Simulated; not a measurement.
ZrO₂ (slab)

```xyz
21
Lattice="3.6015 0.0000 0.0000 0.0000 5.2281 0.0000 0.0000 0.0000 25.8044" Properties=species:S:1:pos:R:3 pbc="T T T"
Zr    0.0000    4.9788    7.7183
O     1.8007    3.8364    7.3798
O     1.8007    1.0707    7.4415
Zr    1.8007    2.4218    8.9714
O     0.0000    3.6227    9.2310
O     0.0000    1.0521    9.2635
Zr    0.0000    0.2408   11.2084
O     1.8007    4.5149   11.2125
O     1.8007    1.8744   11.0401
Zr    1.8007    2.9006   12.9022
O     0.0000    3.9500   12.9022
O     0.0000    1.3762   12.9022
Zr    0.0000    0.2408   14.5960
O     1.8007    4.5149   14.5918
O     1.8007    1.8744   14.7642
Zr    1.8007    2.4218   16.8330
O     0.0000    3.6227   16.5734
O     0.0000    1.0521   16.5409
Zr    0.0000    4.9788   18.0860
O     1.8007    3.8364   18.4246
O     1.8007    1.0707   18.3629
```

These are results of DFT r2SCAN, scalar-relativistic, plane waves, PAW, not measurements.

### What can the converged valence pseudo-density and electron localisation function tell about the bonding?

Zr–O (2.02 Å): the density is about 0.84 e/Å³ at the midpoint; the ELF peaks at about 0.85 in the valence shell of O, 0.6 Å from its nucleus, and drops to about 0.25 between the two atoms: no localised pair shows between them.
Zr–O (2.11 Å): ρ at the midpoint is about 0.64 e/Å³; the ELF peaks at about 0.85 in the valence shell of O, 0.6 Å from its nucleus, and drops to about 0.20 between the two atoms: no localised pair shows between them.
Zr–O (2.11 Å): ρ is about 0.64 e/Å³ halfway; the ELF peaks at about 0.85 in the valence shell of O, 0.6 Å from its nucleus, and drops to about 0.20 between the two atoms; no shared electron pair shows on this line.
Zr–O (2.28 Å): ρ is about 0.43 e/Å³ halfway; the ELF peaks at about 0.85 in the valence shell of O, 0.6 Å from its nucleus, and drops to about 0.15 between the two atoms: no shared electron pair shows on this line.

### Does the calculation make it a metal, or give it a gap?

It is gapped, with a Kohn–Sham gap of 3.8 eV at the computed k-points (the band edges may lie off the mesh, which would make the gap smaller).

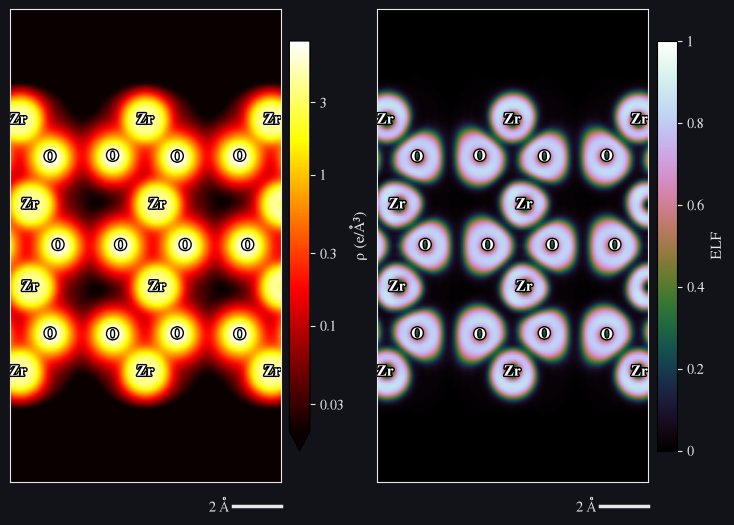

Computed valence pseudo-density and electron localisation function on the (100) plane of the calculation cell, a cut from vacuum to vacuum, in this order. 

The density is the valence pseudo-density of a PAW calculation; it isn't the true density close to the nuclei.

Timing: the r2SCAN relaxation behind this (21 atoms in its input) took 9.3 min on 2 threads of Intel Xeon Platinum 8488C (Sapphire Rapids), with a peak memory of 2.1 GiB. The command was `dft run input.yaml --threads 2 --pin off --max-ram 5120MiB --backend cpu --events-out ev --progress --plain --runs-dir out`. The host was shared with other jobs. The program was a development build.
